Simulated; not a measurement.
```
CELL_PARAMETERS angstrom
3.87716 0.00000 2.75294
-1.94411 3.36386 2.75294
-1.94411 -3.36386 2.75294
ATOMIC_POSITIONS crystal
Mn 0.25000 0.25000 0.25000
Mn 0.25000 0.75000 0.75000
Mn 0.75000 0.75000 0.25000
Mn 0.75000 0.25000 0.75000
O 0.49960 0.49953 0.49953
O 0.49960 0.99953 0.99953
O 0.99960 0.99953 0.49953
O 0.99960 0.49953 0.99953
```

Space group Cm; a cell that goes back to a database of computed crystals (as listed there, or changed since), not necessarily the ambient phase; spin-polarised.

Method: Kohn-Sham DFT of a periodic cell, r2SCAN, built-in PAW.

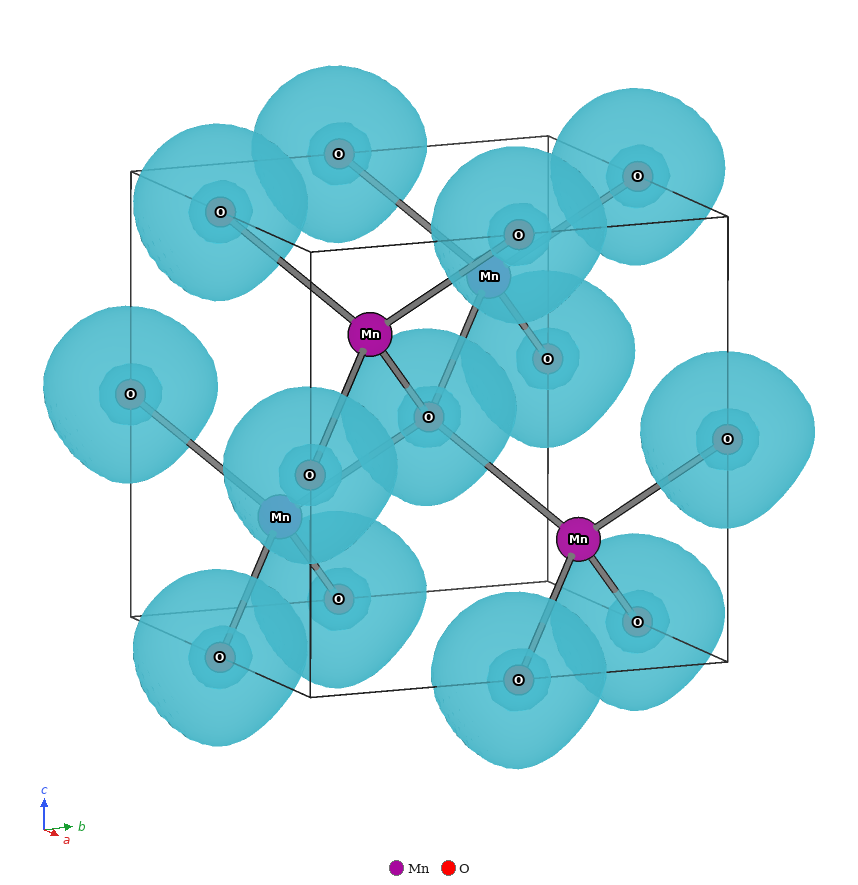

MnO. Isosurface of the electron localisation function at 0.65 (cyan), seen slightly off an axis. Core shells and regions of very low density are left out. Sticks mark near contacts.

Core electrons are frozen (PAW), and the valence fields are smoothed inside the atomic spheres.

Question: Identify the bonds, lone pairs and shells in this picture.

Answer: The ELF exceeds this value in four regions wrapped around O (the valence shell of each), counted in one cell of 8 atoms. Any copies at cell faces, edges or corners count once. Along the contacts the grid gives the following. Mn–O (2.06 Å): the ELF peaks at about 0.85 in the valence shell of O, 0.6 Å from its nucleus, and is about 0.15 at the midpoint; no localised pair shows between them.

A run of the r2SCAN single point behind this (2 atoms in its input) took 55 s (wall time) on one thread of Intel Xeon at 2.3 GHz, with a peak memory of 0.64 GiB. Launch command: `dft run input.yaml --threads 1 --pin off --max-ram 3584MiB --backend cpu --events-out ev --progress --plain --runs-dir out`. The host was shared, and the program was a development build.
